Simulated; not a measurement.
## Two runs on Cu

System: Cu (Fm-3m, 16 atoms in the cell).
Method of run 1: DFT PBE, scalar-relativistic, plane waves, PAW, no spin polarisation.

The structure derives from a Materials Project entry. Text and figures count atoms from 1; the logs count them from 0 in places.

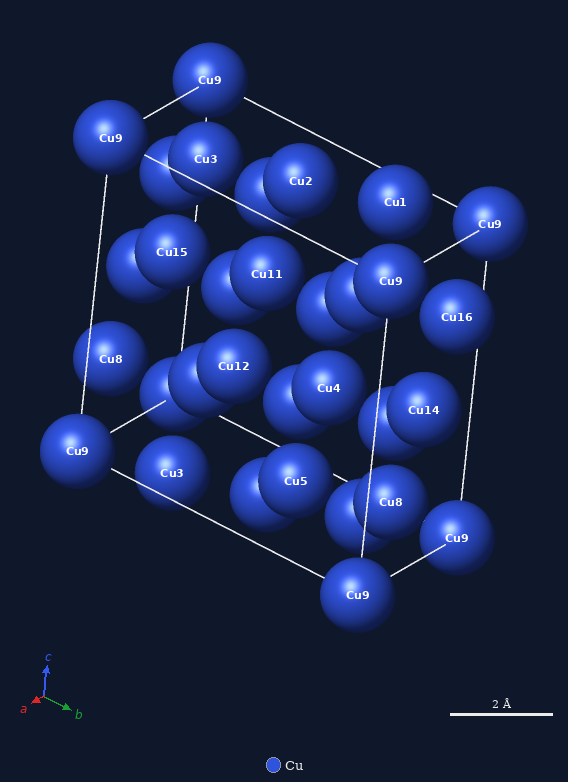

Figure 1. The input geometry (spheres-only view of the cell of the calculation, seen slightly off an axis; atoms are numbered from 1 in the order of the input).

## The input, run 1
```yaml
crystal:
  lattice:
    - [3.6298028171, 3.6298028171, -3.6298028171]
    - [-3.6298028171, -3.6298028171, -3.6298028171]
    - [-3.6298028171, 3.6298028171, 3.6298028171]
  atoms:
    - { symbol: Cu, position: [0.25, 0.75, 0.0] }
    - { symbol: Cu, position: [0.5, 0.5, 0.0] }
    - { symbol: Cu, position: [0.75, 0.25, 0.0] }
    - { symbol: Cu, position: [0.75, 0.75, 0.5] }
    - { symbol: Cu, position: [0.0, 0.75, 0.25] }
    - { symbol: Cu, position: [0.25, 0.5, 0.25] }
    - { symbol: Cu, position: [0.5, 0.25, 0.25] }
    - { symbol: Cu, position: [0.75, 0.0, 0.25] }
    - { symbol: Cu, position: [0.0, 0.0, 0.0] }
    - { symbol: Cu, position: [0.5, 0.75, 0.75] }
    - { symbol: Cu, position: [0.75, 0.5, 0.75] }
    - { symbol: Cu, position: [0.0, 0.5, 0.5] }
    - { symbol: Cu, position: [0.25, 0.25, 0.5] }
    - { symbol: Cu, position: [0.5, 0.0, 0.5] }
    - { symbol: Cu, position: [0.0, 0.25, 0.75] }
    - { symbol: Cu, position: [0.25, 0.0, 0.75] }
basis:
  ecutwfc: 420
  xc_grid: 2
kpoints:
  mp_grid: { grid: [5, 5, 5], shift: [0.0, 0.0, 0.0] }
hamiltonian:
  xc: pbe
scf:
  occupations: { method: gaussian, width: 0.1 }
output:
  forces: true
  stress: true
  eigenvalues: true
  write_density: true
  write_potential: true
  elf: true
  volumetric_format: npy
```

Launched with:
```bash
dft run input.yaml --threads 4 --pin off --max-ram 8192MiB --backend cpu --events-out ev --progress --plain --runs-dir out
```

Hardware: 4 threads of Intel Xeon @ 2.70GHz, 189 GiB of memory available, shared host.

## Output, shortened to warnings, some set-up lines, iterations and results (run 1)
```
Basis set: ecut = 420 eV, 3781 PW (Γ), exchange–correlation on 90×90×90 points (8 copies of the dense FFT grid, shifted against one another)
Symmetry: 768 space group operations
k-points: 10 of 125
Initial density: superposition of atomic densities (neutral atoms: chi_scale 0, normalization atom), corrected by the library's trained network
[...]
SCF iter   1: F=—  HF=-106002.807721 eV  |F-HF|=—  |Δ(HF+E_count)|=         —  Δρ=1.01e-3  dr2=8.18e-4  ethr=1.77e-3  ⟨swp⟩=4.9  Hψ=5720  notcnv=0  defer=81
SCF iter   2: F=—  HF=-106002.809140 eV  |F-HF|=—  |Δ(HF+E_count)|=   1.42e-3  Δρ=4.67e-4  dr2=1.61e-4  ethr=2.69e-7  ⟨swp⟩=3.3  Hψ=4452  notcnv=0  defer=111
SCF iter   3: F=—  HF=-106002.809502 eV  |F-HF|=—  |Δ(HF+E_count)|=   3.62e-4  Δρ=1.27e-4  dr2=1.69e-5  ethr=5.29e-8  ⟨swp⟩=2.0  Hψ=2408  notcnv=0  defer=111
SCF iter   4: F=—  HF=-106002.809518 eV  |F-HF|=—  |Δ(HF+E_count)|=   1.60e-5  Δρ=3.25e-5  dr2=6.87e-7  ethr=5.57e-9  ⟨swp⟩=2.1  Hψ=2524  notcnv=0  defer=111
SCF iter   5: F=—  HF=-106002.809518 eV  |F-HF|=—  |Δ(HF+E_count)|=   3.75e-7  Δρ=7.44e-6  dr2=4.68e-8  ethr=2.26e-10  ⟨swp⟩=2.1  Hψ=2735  notcnv=0  defer=111
SCF iter   6: F=-106002.809518 eV  HF=-106002.809518 eV  |F-HF|=5.60e-9  |Δ(HF+E_count)|=   1.38e-8  Δρ=3.21e-6  dr2=8.59e-9  ethr=1.54e-11  ⟨swp⟩=12.1  Hψ=12346  notcnv=0
SCF 1 converged in 6 iterations: F = -106002.809518 eV  dr2 = 8.59e-9
SCF converged after 6 iterations
Free energy (F): -106002.809518 eV
Harris-Foulkes:  -106002.809518 eV  (|F-HF|=5.60e-9)
Internal energy: -106002.786950 eV  (E = F + TS)
E sigma→0 (E₀):  -106002.798234 eV
Entropy (-TS):   -0.022568 eV (-1.411 meV/atom)
Fermi energy:    16.495723 eV
--- Per-component energies (eV) ---
  E_band       = -5818.364069
  E_kinetic    = 4796.823890
  E_local      = -65167.936559  (includes V_loc(G=0)·N_el)
  E_nonlocal   = 6239.033277
  E_hartree    = 28697.106334
  E_xc         = -1431.681440
  E_vxc        = -1847.470434  (∫ρ·V_xc dr)
  E_paw        = -26607.971217  (= ΣΔE_a)
  E_vpaw       = -7233.053626  (= ΣTr[D̂ρ^β])
  E_aug_tail   = 0.003906  (compensation charges beyond the density's cutoff)
  E_ewald      = -52528.165139
  E_smearing   = -0.022568  (= −TS)
  E_closure    = -0.000000  (closes the sum)
  Σ components = -106002.809518   (vs F -106002.809518, Δ=0.00e0)
--- Forces (eV/Å), atoms counted from 1 ---
  atom   1  Cu    -0.00000000    -0.00000000     0.00000000
  atom   2  Cu    -0.00000000     0.00000000     0.00000000
  atom   3  Cu    -0.00000000    -0.00000000    -0.00000000
  atom   4  Cu    -0.00000000     0.00000000     0.00000000
  atom   5  Cu    -0.00000000     0.00000000     0.00000000
  atom   6  Cu    -0.00000000     0.00000000    -0.00000000
  atom   7  Cu    -0.00000000    -0.00000000     0.00000000
  atom   8  Cu    -0.00000000    -0.00000000    -0.00000000
  atom   9  Cu    -0.00000000    -0.00000000    -0.00000000
  atom  10  Cu    -0.00000000     0.00000000     0.00000000
  atom  11  Cu    -0.00000000    -0.00000000     0.00000000
  atom  12  Cu    -0.00000000    -0.00000000     0.00000000
  atom  13  Cu    -0.00000000    -0.00000000     0.00000000
  atom  14  Cu    -0.00000000    -0.00000000     0.00000000
  atom  15  Cu    -0.00000000    -0.00000000     0.00000000
  atom  16  Cu    -0.00000000    -0.00000000    -0.00000000
  max |Σ_I F_I| component: 1.32e-27 eV/Å
--- Stress (GPa, compression-positive) ---
       -0.009787      -0.000000       0.000000
        0.000000      -0.009787       0.000000
       -0.000000      -0.000000      -0.009787
  P = ⅓ Tr σ = -0.0098 GPa (-0.098 kbar)
```

For run 2 the input was changed thus:
```diff
-  ecutwfc: 420
-  mp_grid: { grid: [5, 5, 5], shift: [0.0, 0.0, 0.0] }
+  mp_grid: { grid: [6, 6, 6], shift: [0.0, 0.0, 0.0] }
-  write_density: true
-  write_potential: true
-  elf: true
-  volumetric_format: npy
+accuracy: medium
```

How does run 2 compare with run 1?

The free energy of run 2 is 1.5 meV per atom lower, the joint effect of these numerical settings. The number of SCF iterations is the same. The irreducible k-points go from 10 to 16.

## Output, shortened to warnings, some set-up lines, iterations and results (run 2)
```
Basis set: ecut = 420 eV, 3781 PW (Γ), exchange–correlation on 90×90×90 points (8 copies of the dense FFT grid, shifted against one another)
Symmetry: 768 space group operations
k-points: 16 of 216
Initial density: superposition of atomic densities (neutral atoms: chi_scale 0, normalization atom), corrected by the library's trained network
[...]
SCF iter   1: F=—  HF=-106002.831721 eV  |F-HF|=—  |Δ(HF+E_count)|=         —  Δρ=7.11e-4  dr2=2.22e-4  ethr=1.77e-3  ⟨swp⟩=4.9  Hψ=9509  notcnv=0  defer=144
SCF iter   2: F=—  HF=-106002.832981 eV  |F-HF|=—  |Δ(HF+E_count)|=   1.26e-3  Δρ=4.16e-4  dr2=8.92e-5  ethr=7.30e-8  ⟨swp⟩=3.4  Hψ=7813  notcnv=0  defer=178
SCF iter   3: F=—  HF=-106002.833410 eV  |F-HF|=—  |Δ(HF+E_count)|=   4.28e-4  Δρ=8.90e-5  dr2=4.68e-6  ethr=2.93e-8  ⟨swp⟩=2.0  Hψ=3942  notcnv=0  defer=122
SCF iter   4: F=—  HF=-106002.833415 eV  |F-HF|=—  |Δ(HF+E_count)|=   5.10e-6  Δρ=3.49e-5  dr2=1.53e-6  ethr=1.54e-9  ⟨swp⟩=2.3  Hψ=4952  notcnv=0  defer=122
SCF iter   5: F=-106002.833415 eV  HF=-106002.833415 eV  |F-HF|=7.77e-8  |Δ(HF+E_count)|=   2.33e-9  Δρ=9.62e-6  dr2=9.95e-8  ethr=5.03e-10  ⟨swp⟩=2.0  Hψ=3916  notcnv=0  …
SCF iter   6: F=-106002.833415 eV  HF=-106002.833415 eV  |F-HF|=2.47e-10  |Δ(HF+E_count)|=   8.88e-8  Δρ=2.40e-6  dr2=6.96e-9  ethr=3.27e-11  ⟨swp⟩=6.5  Hψ=11388  notcnv=0
SCF 1 converged in 6 iterations: F = -106002.833415 eV  dr2 = 6.96e-9
SCF converged after 6 iterations
Free energy (F): -106002.833415 eV
Harris-Foulkes:  -106002.833415 eV  (|F-HF|=2.47e-10)
Internal energy: -106002.820234 eV  (E = F + TS)
E sigma→0 (E₀):  -106002.826824 eV
Entropy (-TS):   -0.013182 eV (-0.824 meV/atom)
Fermi energy:    16.477020 eV
--- Per-component energies (eV) ---
  E_band       = -5819.703466
  E_kinetic    = 4796.612919
  E_local      = -65165.615581  (includes V_loc(G=0)·N_el)
  E_nonlocal   = 6238.087064
  E_hartree    = 28695.165770
  E_xc         = -1431.739909
  E_vxc        = -1847.548642  (∫ρ·V_xc dr)
  E_paw        = -26607.169263  (= ΣΔE_a)
  E_vpaw       = -7231.589871  (= ΣTr[D̂ρ^β])
  E_aug_tail   = 0.003906  (compensation charges beyond the density's cutoff)
  E_ewald      = -52528.165139
  E_smearing   = -0.013182  (= −TS)
  E_closure    = -0.000000  (closes the sum)
  Σ components = -106002.833415   (vs F -106002.833415, Δ=0.00e0)
--- Forces (eV/Å), atoms counted from 1 ---
  atom   1  Cu    -0.00000000    -0.00000000     0.00000000
  atom   2  Cu     0.00000000     0.00000000     0.00000000
  atom   3  Cu     0.00000000     0.00000000    -0.00000000
  atom   4  Cu    -0.00000000    -0.00000000    -0.00000000
  atom   5  Cu    -0.00000000    -0.00000000     0.00000000
  atom   6  Cu     0.00000000    -0.00000000    -0.00000000
  atom   7  Cu    -0.00000000    -0.00000000     0.00000000
  atom   8  Cu    -0.00000000    -0.00000000     0.00000000
  atom   9  Cu    -0.00000000    -0.00000000     0.00000000
  atom  10  Cu     0.00000000     0.00000000    -0.00000000
  atom  11  Cu     0.00000000    -0.00000000    -0.00000000
  atom  12  Cu    -0.00000000     0.00000000     0.00000000
  atom  13  Cu    -0.00000000    -0.00000000     0.00000000
  atom  14  Cu     0.00000000     0.00000000     0.00000000
  atom  15  Cu    -0.00000000    -0.00000000     0.00000000
  atom  16  Cu    -0.00000000    -0.00000000    -0.00000000
  max |Σ_I F_I| component: 7.14e-26 eV/Å
--- Stress (GPa, compression-positive) ---
       -0.103140      -0.000000       0.000000
        0.000000      -0.103140       0.000000
       -0.000000      -0.000000      -0.103140
  P = ⅓ Tr σ = -0.1031 GPa (-1.031 kbar)
```

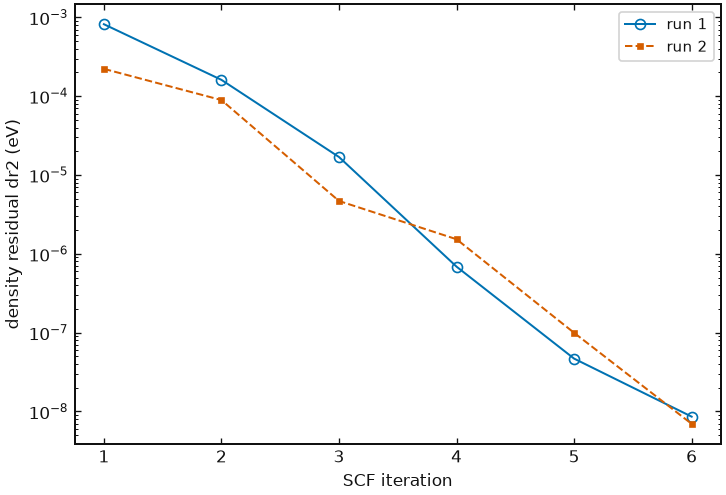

Figure 2. Convergence of the two runs: density residual dr2 against the SCF iteration. Run 1 takes 6 iterations in all, and run 2 takes 6.

## The two runs side by side

| quantity | run 1 | run 2 |
| --- | --- | --- |
| outcome | converged | converged |
| free energy per atom (eV) | −6625.1756 | −6625.1771 |
| energy per atom, smearing taken to zero (eV) | −6625.1749 | −6625.1767 |
| gap on the mesh (eV) | 0.00 | 0.00 |
| pressure (GPa) | −0.01 | −0.10 |
| largest force (eV/Å) | 0.000 | 0.000 |
| SCF iterations | 6 | 6 |
| irreducible k-points | 10 | 16 |
| plane waves at Γ | 3781 | 3781 |
| wall time (shared host) | 8.5 s | 8.3 s |
